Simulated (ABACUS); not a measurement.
## Geometry relaxation of GaSb (part 2 of 2)

The same run, continued: GaSb (2 atoms in the cell); Kohn-Sham DFT of a periodic cell, LDA, PseudoDojo NC SR 0.4.1 LDA standard, no spin polarisation (ABACUS 3.10.1); cutoff 1360.57 eV, 7×7×7 k-mesh, fermi-dirac of 0.05 eV. The structure derives from an entry of the Crystallography Open Database.

Geometry of the input (Å; fractional positions):
```
0.0000  3.0590  3.0590
3.0590  0.0000  3.0590
3.0590  3.0590  0.0000
Sb 0.7500  0.7500  0.7500
Ga 0.0000  0.0000  0.0000
```

What the program printed, continued
```
 LCAO ALGORITHM --------------- ION=   1  ELEC=   5--------------------------------

 Density error is 3.03780193594e-05
----------------------------------------------------------
     Energy           Rydberg                 eV
----------------------------------------------------------
 E_KohnSham     -334.1732673285      -4546.6605549452
 E_Harris       -334.1728031404      -4546.6542393411
 E_Fermi        0.5904448607         8.0334144597
----------------------------------------------------------

 LCAO ALGORITHM --------------- ION=   1  ELEC=   6--------------------------------

 Density error is 2.77765674616e-06
----------------------------------------------------------
     Energy           Rydberg                 eV
----------------------------------------------------------
 E_KohnSham     -334.1732673296      -4546.6605549601
 E_Harris       -334.1731163416      -4546.6585006629
 E_Fermi        0.5904671383         8.0337175623
----------------------------------------------------------

 LCAO ALGORITHM --------------- ION=   1  ELEC=   7--------------------------------

 Density error is 3.06117423418e-07
----------------------------------------------------------
     Energy           Rydberg                 eV
----------------------------------------------------------
 E_KohnSham     -334.1732673296      -4546.6605549594
 E_Harris       -334.1732873830      -4546.6608278009
 E_Fermi        0.5904702544         8.0337599597
----------------------------------------------------------

 LCAO ALGORITHM --------------- ION=   1  ELEC=   8--------------------------------

 Density error is 6.43965244267e-08
----------------------------------------------------------
     Energy           Rydberg                 eV
----------------------------------------------------------
 E_KohnSham     -334.1732673296      -4546.6605549601
 E_KS(sigma->0) -334.1732414595      -4546.6602029793
 E_Harris       -334.1732656151      -4546.6605316331
 E_band         -18.3521627867       -249.6939845228
 E_one_elec     -166.0160822305      -2258.7646779708
 E_Hartree      101.1339593292       1375.9981081777
 E_xc           -85.9914169206       -1169.9732492138
 E_Ewald        -183.2996757676      -2493.9200319915
 E_entropy(-TS) -0.0000517402        -0.0007039617
 E_descf        0.0000000000         0.0000000000
 E_exx          0.0000000000         0.0000000000
 E_Fermi        0.5904699753         8.0337561622
----------------------------------------------------------

 charge density convergence is achieved
 final etot is -4546.660555 eV
 EFERMI = 8.0337561622 eV

 STATE ENERGY(eV) AND OCCUPATIONS    NSPIN == 1
[... levels at 20 further k points ...]

 correction force for each atom along direction 1 is -0.00166045
 correction force for each atom along direction 2 is -0.00159837
 correction force for each atom along direction 3 is -0.00180081
------------------------------------------------------------------------------------------
 TOTAL-FORCE (eV/Angstrom)
------------------------------------------------------------------------------------------
                       Sb1         0.0000000000         0.0000000000         0.0000000000
                       Ga1         0.0000000000         0.0000000000         0.0000000000
------------------------------------------------------------------------------------------

----------------------------------------------------------------
 TOTAL-STRESS (KBAR)
----------------------------------------------------------------
        -7.4939151614         0.0000000000        -0.0000000000
         0.0000000000        -7.4939151614         0.0000000000
        -0.0000000000         0.0000000000        -7.4939151614
----------------------------------------------------------------
 TOTAL-PRESSURE: -7.493915 KBAR

 Largest gradient in force is 0.000000 eV/A.
 Threshold is 0.020000 eV/A.

 Largest gradient in stress is 7.493915 kbar.
 Threshold is 1.000000 kbar.

 Relaxation is not converged yet!
DIRECT COORDINATES
    atom                   x                   y                   z     mag                  vx                  vy                  vz
taud_Sb1            0.7500000000        0.7500000000        0.7500000000  0.0000        0.0000000000        0.0000000000        0.0000000000
taud_Ga1            0.0000000000        0.0000000000        0.0000000000  0.0000        0.0000000000        0.0000000000        0.0000000000

                          Volume (Bohr^3) = 378.628920
                             Volume (A^3) = 56.106950

 Lattice vectors: (Cartesian coordinate: in unit of a_0)
            +0.000000           +3.038522           +3.038522
            +3.038522           +0.000000           +3.038522
            +3.038522           +3.038522           -0.000000
 Reciprocal vectors: (Cartesian coordinate: in unit of 2 pi/a_0)
            -0.164554           +0.164554           +0.164554
            +0.164554           -0.164554           +0.164554
            +0.164554           +0.164554           -0.164554

 -------------------------------------------
 STEP OF RELAXATION : 2
 -------------------------------------------

[... set-up of the moved cell ...]

 LCAO ALGORITHM --------------- ION=   2  ELEC=   1--------------------------------

 Density error is 0.000513916454
----------------------------------------------------------
     Energy           Rydberg                 eV
----------------------------------------------------------
 E_KohnSham     -334.1733869844      -4546.6621829475
 E_Harris       -334.1717200763      -4546.6395034987
 E_Fermi        0.6135654956         8.3479868361
----------------------------------------------------------

[... 4 further cycles ...]
 LCAO ALGORITHM --------------- ION=   2  ELEC=   6--------------------------------

 Density error is 0.000000074771
----------------------------------------------------------
     Energy           Rydberg                 eV
----------------------------------------------------------
 E_KohnSham     -334.1733872253      -4546.6621862239
 E_KS(sigma->0) -334.1733643444      -4546.6618749139
 E_Harris       -334.1733835667      -4546.6621364469
 E_band         -17.8844021141       -243.3297740755
 E_one_elec     -164.0003083914      -2231.3386678797
 E_Hartree      100.3731226542       1365.6463941505
 E_xc           -86.0111433658       -1170.2416412691
 E_Ewald        -184.5350123607      -2510.7276486056
 E_entropy(-TS) -0.0000457617        -0.0006226198
 E_descf        0.0000000000         0.0000000000
 E_exx          0.0000000000         0.0000000000
 E_Fermi        0.6137899129         8.3510401910
----------------------------------------------------------

 charge density convergence is achieved
 final etot is -4546.66218622385 eV
 EFERMI = 8.35104019103 eV

 STATE ENERGY(eV) AND OCCUPATIONS    NSPIN == 1
[... levels at 20 further k points ...]

 correction force for each atom along direction 1 is -0.001610
 correction force for each atom along direction 2 is -0.001638
 correction force for each atom along direction 3 is -0.001832
------------------------------------------------------------------------------------------
 TOTAL-FORCE (eV/Angstrom)
------------------------------------------------------------------------------------------
                       Sb1         0.0000000000         0.0000000000         0.0000000000
                       Ga1         0.0000000000         0.0000000000         0.0000000000
------------------------------------------------------------------------------------------

----------------------------------------------------------------
 TOTAL-STRESS (KBAR)
----------------------------------------------------------------
         3.1766675717        -0.0000000000        -0.0000000000
         0.0000000000         3.1766675717         0.0000000000
         0.0000000000         0.0000000000         3.1766675717
----------------------------------------------------------------
 TOTAL-PRESSURE: 3.176668 KBAR

 Largest gradient in force is 0.000000 eV/A.
 Threshold is 0.020000 eV/A.

 Largest gradient in stress is 3.176668 kbar.
 Threshold is 1.000000 kbar.

 Relaxation is not converged yet!
DIRECT COORDINATES
    atom                   x                   y                   z     mag                  vx                  vy                  vz
taud_Sb1            0.7500000000        0.7500000000        0.7500000000  0.0000        0.0000000000        0.0000000000        0.0000000000
taud_Ga1            0.0000000000        0.0000000000        0.0000000000  0.0000        0.0000000000        0.0000000000        0.0000000000

                          Volume (Bohr^3) = 380.806966
                             Volume (A^3) = 56.429703

 Lattice vectors: (Cartesian coordinate: in unit of a_0)
            +0.000000           +3.044337           +3.044337
            +3.044337           +0.000000           +3.044337
            +3.044337           +3.044337           -0.000000
 Reciprocal vectors: (Cartesian coordinate: in unit of 2 pi/a_0)
            -0.164239           +0.164239           +0.164239
            +0.164239           -0.164239           +0.164239
            +0.164239           +0.164239           -0.164239

 -------------------------------------------
 STEP OF RELAXATION : 3
 -------------------------------------------

[... set-up of the moved cell ...]

 LCAO ALGORITHM --------------- ION=   3  ELEC=   1--------------------------------

 Density error is 0.000660123409
----------------------------------------------------------
     Energy           Rydberg                 eV
----------------------------------------------------------
 E_KohnSham     -334.1734096327      -4546.6624910929
 E_Harris       -334.1752015545      -4546.6868714401
 E_Fermi        0.6071126837         8.2601918259
----------------------------------------------------------

[... 4 further cycles ...]
 LCAO ALGORITHM --------------- ION=   3  ELEC=   6--------------------------------

 Density error is 0.000000095396
----------------------------------------------------------
     Energy           Rydberg                 eV
----------------------------------------------------------
 E_KohnSham     -334.1734100417      -4546.6624966572
 E_KS(sigma->0) -334.1733849426      -4546.6621551671
 E_Harris       -334.1734146882      -4546.6625598769
 E_band         -18.0182441781       -245.1507887774
 E_one_elec     -164.5752415543      -2239.1610348649
 E_Hartree      100.5898884529       1368.5956441433
 E_xc           -86.0054864903       -1170.1646755295
 E_Ewald        -184.1825202519      -2505.9317474259
 E_entropy(-TS) -0.0000501981        -0.0006829802
 E_descf        0.0000000000         0.0000000000
 E_exx          0.0000000000         0.0000000000
 E_Fermi        0.6068347399         8.2564102073
----------------------------------------------------------

 charge density convergence is achieved
 final etot is -4546.66249665725 eV
 EFERMI = 8.25641020729 eV

 STATE ENERGY(eV) AND OCCUPATIONS    NSPIN == 1
 1/20 kpoint (Cartesian) = 0.00000 0.00000 0.00000 (1592 pws)
       1     -20.351401       0.005831
       2     -20.351401       0.005831
       3     -20.351401       0.005831
       4     -20.322546       0.005831
       5     -20.322546       0.005831
       6      -6.736639       0.005831
       7      -6.736639       0.005831
       8      -6.736639       0.005831
       9      -6.678757       0.005831
      10      -6.678757       0.005831
      11      -3.415099       0.005831
      12       8.186902       0.004668
      13       8.186902       0.004668
      14       8.186902       0.004668
      15       8.237755       0.003453
      16      11.000240       0.000000
      17      11.000240       0.000000
      18      11.000240       0.000000

 2/20 kpoint (Cartesian) = 0.02346 0.02346 0.02346 (1621 pws)
       1     -20.350535       0.046647
       2     -20.350535       0.046647
       3     -20.350459       0.046647
       4     -20.322474       0.046647
       5     -20.322474       0.046647
       6      -6.741462       0.046647
       7      -6.733706       0.046647
       8      -6.733706       0.046647
       9      -6.679168       0.046647
      10      -6.679168       0.046647
      11      -3.213941       0.046647
      12       5.828739       0.046647
      13       7.866675       0.046628
      14       7.866675       0.046628
      15       9.248465       0.000000
      16      11.446208       0.000000
      17      11.446208       0.000000
      18      11.938133       0.000000

 3/20 kpoint (Cartesian) = 0.04693 0.04693 0.04693 (1614 pws)
       1     -20.349717       0.046647
       2     -20.348637       0.046647
       3     -20.348637       0.046647
       4     -20.322598       0.046647
       5     -20.322598       0.046647
       6      -6.754919       0.046647
       7      -6.727571       0.046647
       8      -6.727571       0.046647
       9      -6.680224       0.046647
      10      -6.680224       0.046647
      11      -2.648808       0.046647
      12       3.554371       0.046647
      13       7.359221       0.046647
      14       7.359221       0.046647
      15       8.873301       0.000000
      16      11.964970       0.000000
      17      11.964970       0.000000
      18      14.189029       0.000000

 4/20 kpoint (Cartesian) = 0.07039 0.07039 0.07039 (1612 pws)
       1     -20.349415       0.046647
       2     -20.347457       0.046647
       3     -20.347457       0.046647
       4     -20.322399       0.046647
       5     -20.322399       0.046647
       6      -6.765242       0.046647
       7      -6.723539       0.046647
       8      -6.723539       0.046647
       9      -6.680146       0.046647
      10      -6.680146       0.046647
      11      -1.945231       0.046647
      12       1.963425       0.046647
      13       7.053731       0.046647
      14       7.053731       0.046647
      15       8.575712       0.000078
      16      11.994082       0.000000
      17      11.994082       0.000000
      18      15.964435       0.000000

 5/20 kpoint (Cartesian) = 0.00000 0.00000 0.04693 (1623 pws)
       1     -20.351552       0.034985
       2     -20.349457       0.034985
       3     -20.349457       0.034985
       4     -20.323034       0.034985
       5     -20.321860       0.034985
       6      -6.746546       0.034985
       7      -6.730453       0.034985
       8      -6.730453       0.034985
       9      -6.680798       0.034985
      10      -6.678198       0.034985
      11      -3.138585       0.034985
      12       5.778702       0.034985
      13       7.345279       0.034985
      14       7.345279       0.034985
      15       9.966081       0.000000
      16      10.785536       0.000000
      17      12.224197       0.000000
      18      12.224197       0.000000

 6/20 kpoint (Cartesian) = 0.02346 0.07039 0.02346 (1623 pws)
       1     -20.351069       0.139942
       2     -20.347963       0.139942
       3     -20.347751       0.139942
       4     -20.323397       0.139942
       5     -20.321462       0.139942
       6      -6.757555       0.139942
       7      -6.725406       0.139942
       8      -6.724393       0.139942
       9      -6.682984       0.139942
      10      -6.678236       0.139942
      11      -2.688825       0.139942
      12       4.056750       0.139942
      13       6.671544       0.139942
      14       6.827133       0.139942
      15      10.057515       0.000000
      16      11.112163       0.000000
      17      12.991070       0.000000
      18      13.215883       0.000000

[... levels at 14 further k points ...]

 correction force for each atom along direction 1 is -0.001626
 correction force for each atom along direction 2 is -0.001627
 correction force for each atom along direction 3 is -0.001824
------------------------------------------------------------------------------------------
 TOTAL-FORCE (eV/Angstrom)
------------------------------------------------------------------------------------------
                       Sb1         0.0000000000         0.0000000000         0.0000000000
                       Ga1         0.0000000000         0.0000000000         0.0000000000
------------------------------------------------------------------------------------------

----------------------------------------------------------------
 TOTAL-STRESS (KBAR)
----------------------------------------------------------------
         0.0473759461         0.0000000000         0.0000000000
        -0.0000000000         0.0473759461        -0.0000000000
        -0.0000000000        -0.0000000000         0.0473759461
----------------------------------------------------------------
 TOTAL-PRESSURE: 0.047376 KBAR

 Largest gradient in force is 0.000000 eV/A.
 Threshold is 0.020000 eV/A.

 Largest gradient in stress is 0.047376 kbar.
 Threshold is 1.000000 kbar.

 Relaxation is converged!

 --------------------------------------------
 !FINAL_ETOT_IS -4546.6624966572499034 eV
 --------------------------------------------
```

Trajectory as extended XYZ (Å, eV, eV/Å), 3 frames, from step=0 to step=2
```
2
Lattice="0.0000 3.0590 3.0590 3.0590 0.0000 3.0590 3.0590 3.0590 0.0000" Properties=species:S:1:pos:R:3:forces:R:3 step=0 energy=-4546.66056 pressure_GPa=-0.75
Sb    4.5885    4.5885    4.5885    0.0000   0.0000   0.0000
Ga    0.0000    0.0000    0.0000    0.0000   0.0000   0.0000
2
Lattice="0.0000 3.0385 3.0385 3.0385 0.0000 3.0385 3.0385 3.0385 -0.0000" Properties=species:S:1:pos:R:3:forces:R:3 step=1 energy=-4546.66219 pressure_GPa=0.32
Sb    4.5578    4.5578    4.5578    0.0000   0.0000   0.0000
Ga    0.0000    0.0000    0.0000    0.0000   0.0000   0.0000
2
Lattice="0.0000 3.0443 3.0443 3.0443 0.0000 3.0443 3.0443 3.0443 -0.0000" Properties=species:S:1:pos:R:3:forces:R:3 step=2 energy=-4546.66250 pressure_GPa=0.00
Sb    4.5665    4.5665    4.5665    0.0000   0.0000   0.0000
Ga    0.0000    0.0000    0.0000    0.0000   0.0000   0.0000
```

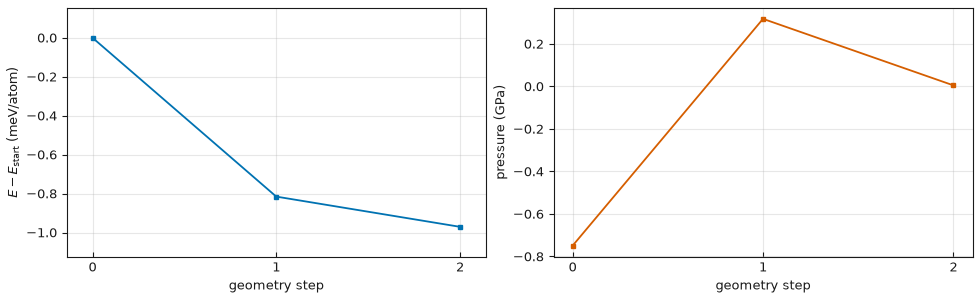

**Figure 1.** Progress of the relaxation, step by step (steps are counted from 0). No atom moves by more than 0.005 Å relative to the cell. The energy falls by 1.0 meV per atom in 2 geometry steps. All forces vanish by symmetry, so only the cell relaxes. The pressure goes from −0.75 to 0.00 GPa.

Command: `OMP_NUM_THREADS=1 mpirun -np 4 abacus > log`.
